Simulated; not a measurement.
System: ZrO.

```xyz
8
Lattice="4.6200 0.0000 0.0000 0.0000 4.6200 0.0000 0.0000 0.0000 4.6200" Properties=species:S:1:pos:R:3 pbc="T T T"
Zr    0.0000    0.0000    0.0000
Zr    2.3100    2.3100    0.0000
Zr    2.3100    0.0000    2.3100
Zr    0.0000    2.3100    2.3100
O     2.3100    0.0000    0.0000
O     0.0000    2.3100    0.0000
O     0.0000    0.0000    2.3100
O     2.3100    2.3100    2.3100
```

Space group Fm-3m.

Computed with an electronic-structure code, DFT, PBE, PAW with the program's default frozen-core files, scalar-relativistic.

Predict the valence pseudo-density and electron localisation function between the atoms.

Zr–O (2.31 Å): the density is about 0.37 e/Å³ at the midpoint; the ELF peaks at about 0.80 in the valence shell of O, 0.6 Å from its nucleus, and drops to about 0.10 between the two atoms: no shared electron pair shows on this line.

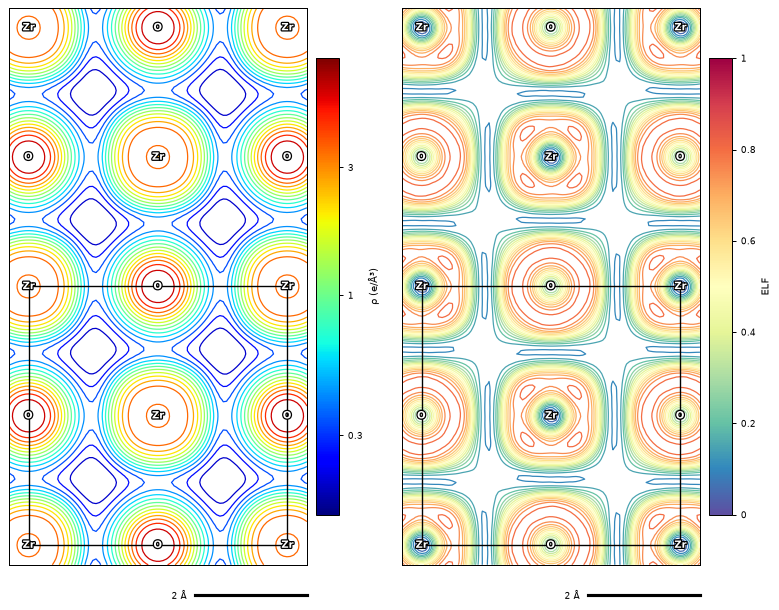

Computed valence pseudo-density and electron localisation function on the (100) plane of the conventional cell, in this order. 

In a PAW calculation such maps are meaningful between the atoms, not at the nuclei.

The run behind this (2 atoms in its input) took 1.6 s of wall time on one thread (processor not recorded). Launch command: `dft run input.yaml --threads 1 --pin off --max-ram 2048MiB --backend cpu --events-out ev --progress --plain --runs-dir out`. The program was a development build.
